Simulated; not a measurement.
# Geometry relaxation of Mo$_{6}$Si (part 2 of 2)

The same run, continued: Mo$_{6}$Si (slab, 7 atoms in the cell); DFT PBEsol, scalar-relativistic, plane waves, PAW, PAW set soft_1, no spin polarisation; cutoff 420 eV, 6×6×1 k-mesh, Gaussian smearing of 0.1 eV. The structure derives from an entry of the Crystallography Open Database. The input holds or restrains some coordinates.

Geometry of the input (Å; fractional positions):
```
4.4257  0.0000  0.0000
-2.2128  3.8328  0.0000
0.0000  0.0000  19.7248
Mo 0.6667  0.3333  0.2028
Mo 0.3333  0.6667  0.2486
Mo 0.0000  0.0000  0.2944
Mo 0.6667  0.3333  0.3368
Mo 0.3333  0.6667  0.3772
Mo 0.0000  0.0000  0.4170
Si 0.3333  0.6667  0.4972
```

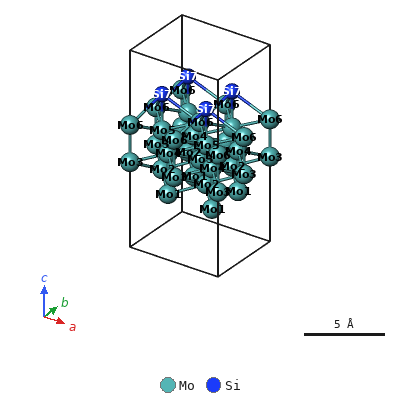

Figure 1. The geometry at step 2 of the log (ball-and-stick view of the 2 × 2 repeat of the cell, with the vacuum cut short, seen slightly off an axis; atoms are numbered from 1 in the order of the input).

```
WARN: The output density's exchange-correlation potential varies sharply where the density is thin. Do not read a vacuum level from v_tot or v_xc, or from such a field of the output density. On a cell that repeats whose density bears no net charge and no dipole along the vacuum's axis use v_es (v_loc + v_h of the components); under efield.dipole_correction with no amplitude use v_es + v_field, which holds any external_charges[].barrier, or the levels of the report's work_function block, which leave it out; under a non-zero efield.amplitude the vacuum is tilted and has no level; on a cell that repeats and bears such a dipole with no correction it is tilted too, and efield.dipole_correction with no amplitude gives each side of its ramp a level where efield: is served; in a cell that repeats whose density bears a net charge (total_charge, or a fill off its count) it is curved and has none; of a slab under crystal.periodic whose density bears no net charge use v_es, which has a level on each side, short of where the two are joined; of another it falls or rises all the way out and has none; of a slab beside external_charges read slab_vacuum_level instead, which it has where they leave it neutral. The grid or the basis barely resolves most such structure, and the values can differ between equally converged runs; as a rule a tighter scf.convergence.dr2_threshold does not remove it. Where the density itself ripples (under the LDA too) a higher basis.ecutwfc lessens it. The files hold the spikes' plane waves up to the density's cutoff. Files: v_tot_of_output_density and the like, and their columns of v_z.tsv (output.write_potential); v_xc_of_output_density and the like, and their columns of v_comp_z.tsv (output.write_potential_components). Measured: with its Gaussian average of σ = 0.25 Å subtracted twice, the exchange-correlation potential is over 0.1 eV at 2126 of the grid points where the equally averaged density (valence and model cores) is under 1e-3 e/Å³, and 0.883 eV at the most among them, at an averaged density of 1.3e-7 e/Å³. The input density's (outcome.potential() and, of a run that writes arrays, v_tot and v_xc) is over 0.1 eV, so measured, at 50 points of its own thin density, 0.187 eV at the most. See output.write_potential in the manual, Limitations
SCF converged after 4 iterations
Free energy (F): -29998.881718 eV
Harris-Foulkes:  -29998.881718 eV  (|F-HF|=1.05e-7)
Internal energy: -29998.824658 eV  (E = F + TS)
E sigma→0 (E₀):  -29998.853188 eV
Entropy (-TS):   -0.057060 eV (-8.151 meV/atom)
Fermi energy:    3.241527 eV
Dipole field:    D = -0.066780 V/Å  (p = -0.123478 e·Å, saw-weighted, corrected)
Work function:   Φ+ = 5.1950 eV   Φ− = 3.8778 eV
Levels:          The Fermi level and band energies are counted from a zero that moves with the ramp; work functions are not
--- Per-component energies (eV) ---
  E_band       = -1799.783936
  E_kinetic    = 2569.940069
  E_local      = -74255.545965  (includes V_loc(G=0)·N_el)
  E_nonlocal   = 931.878793
  E_hartree    = 35640.511778
  E_xc         = -1099.721846
  E_vxc        = -1353.079154  (∫ρ·V_xc dr)
  E_paw        = -19425.648728  (= ΣΔE_a)
  E_vpaw       = -970.657214  (= ΣTr[D̂ρ^β])
  E_aug_tail   = 0.000328  (compensation charges beyond the density's cutoff)
  E_efield     = 0.004123  (sawtooth field / dipole correction)
  E_vefield    = -3.336368  (∫n·V_field dr)
  E_ewald      = 25638.469430
  E_core_change = 1.287360  (= ΣΔE_core)
  E_smearing   = -0.057060  (= −TS)
  E_closure    = -0.000000  (closes the sum)
  Σ components = -29998.881718   (vs F -29998.881718, Δ=0.00e0)
--- Forces (eV/Å), atoms counted from 1 ---
  atom   1  Mo    -0.00000000    -0.00000000     2.00565031
  atom   2  Mo     0.00000000     0.00000000    -0.92318372
  atom   3  Mo    -0.00000000    -0.00000000    -1.26111138
  atom   4  Mo     0.00000000     0.00000000    -1.63336759
  atom   5  Mo    -0.00000000    -0.00000000     0.61281723
  atom   6  Mo     0.00000000     0.00000000     1.18217545
  atom   7  Si     0.00000000     0.00000000     0.01729714
  max |Σ_I F_I| component: 2.77e-4 eV/Å
--- Band table (eV; the first three rows and the last of 7) ---
  k-point 0: bands = ["-57.7278", "-57.4669", "-57.4409", "-57.3684", "-57.2818", "-57.1454", "-32.2590", "-32.1177", "-32.1177", "-32.0037", "-31.9737", "-31.9737", "-31.8765", "-31.7403", "-31.7403", "-31.4477", "-31.4477", "-31.3015", "-31.1047", "-31.0672", "-31.0672", "-30.9571", "-30.9393", "-30.9393", "-4.2258", "-2.4485", "-1.6266", "-1.6266", "-0.1693", "0.2557", "0.2557", "0.4412", "0.5988", "0.5988", "0.7231", "1.0208", "1.0208", "1.6540", "1.7606", "1.7606", "2.0575", "2.0575", "2.5127", "3.0858", "3.8457", "3.8457", "4.5570", "4.5570", "4.7858", "5.0345", "5.0345", "5.4475", "5.4475"]
  k-point 1: bands = ["-57.7054", "-57.4757", "-57.4325", "-57.3659", "-57.2935", "-57.1597", "-32.3085", "-32.2586", "-32.1809", "-32.0434", "-31.9025", "-31.8710", "-31.8073", "-31.7214", "-31.6709", "-31.4261", "-31.4091", "-31.2995", "-31.1369", "-31.0882", "-31.0648", "-31.0000", "-30.9388", "-30.9387", "-4.0396", "-2.2019", "-1.4198", "-1.4070", "-0.6027", "0.0049", "0.1313", "0.1683", "0.4294", "0.6275", "0.7704", "1.2075", "1.2999", "1.6471", "1.6650", "2.2546", "2.3587", "2.4131", "2.6427", "3.2075", "3.5225", "3.5595", "4.4600", "4.4881", "4.8316", "4.8319", "5.0117", "5.3877", "5.5656"]
  k-point 2: bands = ["-57.6483", "-57.5058", "-57.4121", "-57.3562", "-57.3199", "-57.1933", "-32.3987", "-32.3980", "-32.1755", "-32.0476", "-31.9300", "-31.8741", "-31.6428", "-31.6113", "-31.5219", "-31.4559", "-31.3837", "-31.3508", "-31.2094", "-31.1068", "-31.0663", "-31.0146", "-30.9361", "-30.9272", "-3.6690", "-1.6566", "-1.2171", "-0.8734", "-0.7966", "-0.2344", "0.0533", "0.0714", "0.3830", "0.6195", "0.8452", "1.1423", "1.1988", "1.4793", "1.7348", "2.1531", "2.5160", "2.6857", "2.9977", "3.2042", "3.2135", "3.9548", "4.1309", "4.4314", "4.6583", "4.7428", "4.8905", "5.2094", "5.2965"]
  k-point 6: bands = ["-57.5726", "-57.5505", "-57.4048", "-57.3425", "-57.3398", "-57.2276", "-32.4392", "-32.3442", "-32.2116", "-32.0370", "-32.0001", "-31.9095", "-31.6956", "-31.5945", "-31.5361", "-31.3617", "-31.3424", "-31.3183", "-31.1730", "-31.1142", "-31.0760", "-31.0041", "-30.9816", "-30.8984", "-3.4235", "-1.1352", "-0.9905", "-0.7926", "-0.6883", "-0.6253", "-0.5752", "0.7195", "0.7317", "0.8781", "1.1113", "1.2324", "1.3835", "1.6067", "1.6779", "2.0990", "2.2899", "2.3866", "3.0307", "3.0706", "3.2405", "3.3719", "3.8699", "4.1185", "4.2671", "4.4151", "4.4643", "4.8171", "5.4603"]
--- Relaxed structure (3 steps of the walk, 3 accepted, 0 SCFs on fresh bases) ---
  F+E_penalty+E_count = -29998.88171780 eV   max|allowed force component| = 1.730e-2 eV/Å
  atoms:
    - { symbol: Mo, position: [0.6666666666666667, 0.3333333333333333, 0.20279070809999997] }
    - { symbol: Mo, position: [0.3333333333333333, 0.6666666666666667, 0.2485904153] }
    - { symbol: Mo, position: [5.286776307661914e-18, -9.251858538569899e-17, 0.29439012249999996] }
    - { symbol: Mo, position: [0.6666666666666667, 0.3333333333333333, 0.3368101115] }
    - { symbol: Mo, position: [0.3333333333333333, 0.6666666666666667, 0.3772266202999999] }
    - { symbol: Mo, position: [5.286776307661914e-18, -9.251858538569899e-17, 0.4169767141] }
    - { symbol: Si, position: [0.3333333333333333, 0.6666666666666667, 0.4959366906279932] }
```

Trajectory as extended XYZ (Å, eV, eV/Å), 3 frames, from step=1 to step=3
```
7
Lattice="4.4257 0.0000 0.0000 -2.2128 3.8328 0.0000 0.0000 0.0000 19.7248" Properties=species:S:1:pos:R:3:forces:R:3 step=1 energy=-29998.87869
Mo    2.2128    1.2776    4.0000    0.0000   0.0000   2.0112
Mo    0.0000    2.5552    4.9034    0.0000   0.0000  -0.9279
Mo    0.0000    0.0000    5.8068    0.0000   0.0000  -1.2514
Mo    2.2128    1.2776    6.6435    0.0000   0.0000  -1.6235
Mo    0.0000    2.5552    7.4407    0.0000   0.0000   0.8544
Mo    0.0000    0.0000    8.2248    0.0000   0.0000   1.1988
Si    0.0000    2.5552    9.8064    0.0000   0.0000  -0.2636
7
Lattice="4.4257 0.0000 0.0000 -2.2128 3.8328 0.0000 0.0000 0.0000 19.7248" Properties=species:S:1:pos:R:3:forces:R:3 step=2 energy=-29998.88171
Mo    2.2128    1.2776    4.0000    0.0000   0.0000   2.0055
Mo    0.0000    2.5552    4.9034    0.0000   0.0000  -0.9227
Mo    0.0000    0.0000    5.8068    0.0000   0.0000  -1.2608
Mo    2.2128    1.2776    6.6435    0.0000   0.0000  -1.6332
Mo    0.0000    2.5552    7.4407    0.0000   0.0000   0.6131
Mo    0.0000    0.0000    8.2248    0.0000   0.0000   1.1822
Si    0.0000    2.5552    9.7822    0.0000   0.0000   0.0176
7
Lattice="4.4257 0.0000 0.0000 -2.2128 3.8328 0.0000 0.0000 0.0000 19.7248" Properties=species:S:1:pos:R:3:forces:R:3 step=3 energy=-29998.88172
Mo    2.2128    1.2776    4.0000    0.0000   0.0000   2.0057
Mo    0.0000    2.5552    4.9034    0.0000   0.0000  -0.9232
Mo    0.0000    0.0000    5.8068    0.0000   0.0000  -1.2611
Mo    2.2128    1.2776    6.6435    0.0000   0.0000  -1.6334
Mo    0.0000    2.5552    7.4407    0.0000   0.0000   0.6128
Mo    0.0000    0.0000    8.2248    0.0000   0.0000   1.1822
Si    0.0000    2.5552    9.7822    0.0000   0.0000   0.0173
```

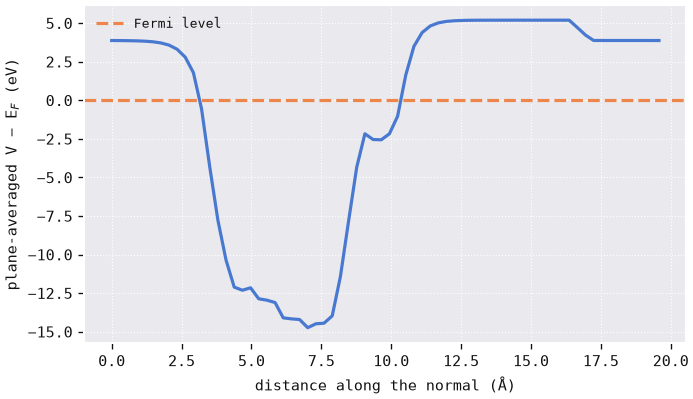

Figure 2. Plane average of the electrostatic potential energy of an electron across the cell, from the Fermi level. The vacuum level lies 5.20 eV above the Fermi level on the upper side and 3.88 eV on the lower.

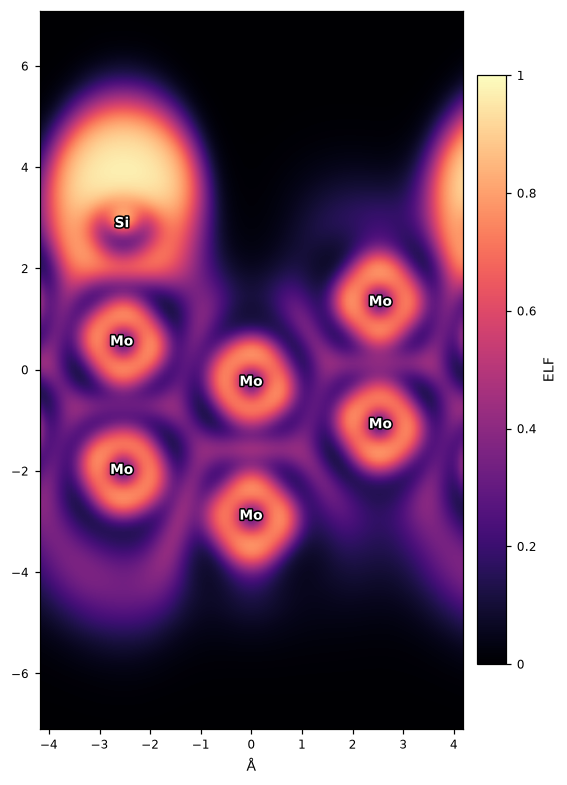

Figure 3. Electron localisation function on the (110) plane of the calculation cell, a cut from vacuum to vacuum. Atoms in the plane: Mo and Si. Si–Mo (2.34 Å): the ELF is about 0.40 at the midpoint. Mo–Mo (2.42 Å): the ELF is about 0.40 at the midpoint; no shared electron pair. Mo–Mo (2.54 Å): the ELF is about 0.30 at the midpoint (no shared electron pair). Mo–Mo (2.64 Å): the ELF is about 0.45 at the midpoint (no shared electron pair). Mo–Mo (2.69 Å): the ELF is about 0.30 at the midpoint (no localised pair between them). The strong features right at Mo lie inside the PAW spheres (semicore, d or f shells) and say nothing about bonding. In a PAW calculation such maps are meaningful between the atoms, not at the nuclei.

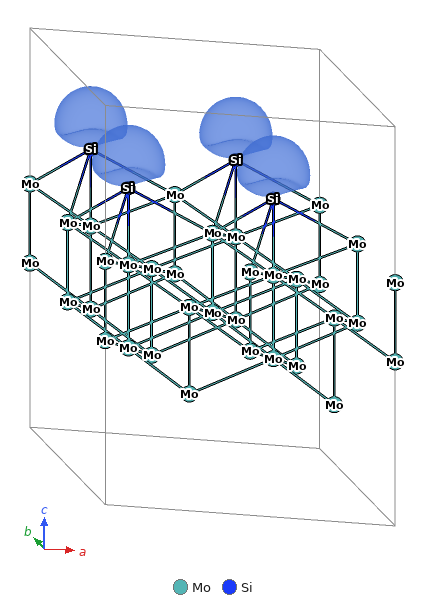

Figure 4. Isosurface of the ELF at 0.85 (blue), seen slightly off an axis. Core shells and regions of very low density are left out. Sticks mark near contacts. Values along some short contacts: Si–Mo (2.34 Å): the ELF is about 0.40 at the midpoint. Mo–Mo (2.42 Å): the ELF is about 0.40 at the midpoint; no localised pair between them.

Time and hardware: a run of the PBEsol relaxation behind this (7 atoms in its input) needed 38 s (wall time) on one thread of Arm Neoverse V2, with a peak memory of 0.48 GiB. The command was `dft run input.yaml --threads 1 --pin off --max-ram 3072MiB --backend cpu --events-out ev --progress --plain --runs-dir out`. The host was shared with other jobs. The program was a development build.
